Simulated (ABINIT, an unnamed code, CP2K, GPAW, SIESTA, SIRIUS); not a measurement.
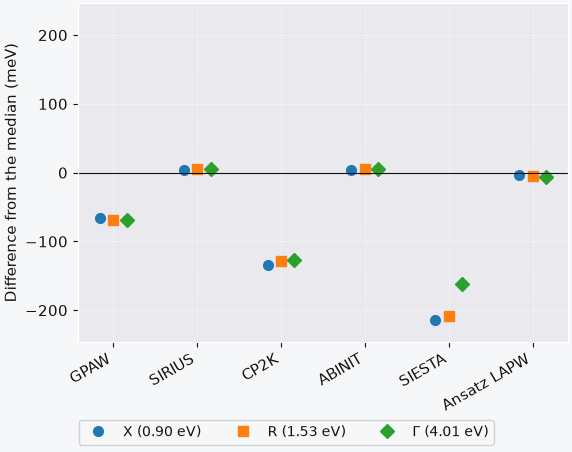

Lowest conduction level at each named k point, counted from the valence-band top at R, for CsCl-type CsAu, space group Pm-3m, 2 atoms in the cell; cubic a = 4.258 Å. Six programs ran PBEsol (no spin polarisation, no spin-orbit coupling) on the same cell and 6×6×6 k mesh. The plot shows each result less the median of the plane-wave and all-electron runs, which the legend gives.

Q: What spread should one expect between these programs?

A: The plane-wave and all-electron programs (unnamed-code LAPW, GPAW, ABINIT and SIRIUS) agree within 75 meV at these points; their potentials differ as well, also in the shells treated as valence. CP2K departs by up to −134 meV (at X) and SIESTA departs by up to −214 meV (at X).

| program | kind | valence electrons | X (eV) | R (eV) | Γ (eV) |
| --- | --- | --- | --- | --- | --- |
| GPAW | plane waves | 20 | 0.829 | 1.464 | 3.941 |
| SIRIUS | plane waves | 28 | 0.899 | 1.538 | 4.016 |
| CP2K | local basis | 20 | 0.761 | 1.404 | 3.883 |
| ABINIT | plane waves | 28 | 0.899 | 1.538 | 4.016 |
| SIESTA | local basis | 28 | 0.681 | 1.325 | 3.848 |
| unnamed-code LAPW | all-electron | – | 0.891 | 1.528 | 4.004 |

Settings. PAW data sets generated in the run's folder for this functional, 600 eV cutoff, Fermi-Dirac smearing of 0.05 eV (GPAW 26.7.0). PseudoDojo 0.4.1 PBEsol standard (scalar relativistic), 1054 eV cutoff, Fermi-Dirac smearing of 0.05 eV (SIRIUS 7.10.0). POTENTIAL_UZH Au GTH-PBE-q11, Cs GTH-PBE-q9; TZVP-MOLOPT-PBE-GTH basis, Fermi-Dirac smearing of 0.05 eV (CP2K). PseudoDojo NC SR PBEsol v0.4.1 standard, 1034 eV cutoff, Fermi-Dirac smearing of 0.05 eV (ABINIT 10.8.3 (patched build)). PseudoDojo 0.4 standard (PBEsol files), Fermi-Dirac smearing of 0.05 eV (SIESTA 5.4.2). all-electron LAPW, Fermi-Dirac smearing of 0.05 eV (unnamed code).

Spin-orbit coupling is left out, which matters for Au and Cs. LDA, GGA and most meta-GGA functionals understate gaps. CP2K and SIESTA: the basis of atomic orbitals isn't converged, which shifts gaps and empty levels. CP2K: the potentials were made for another functional.

Wall time with 2 atoms in the input: PBEsol single point in the unnamed code, 3.9 s on one thread. The hosts were shared, and the unnamed code was a development build.
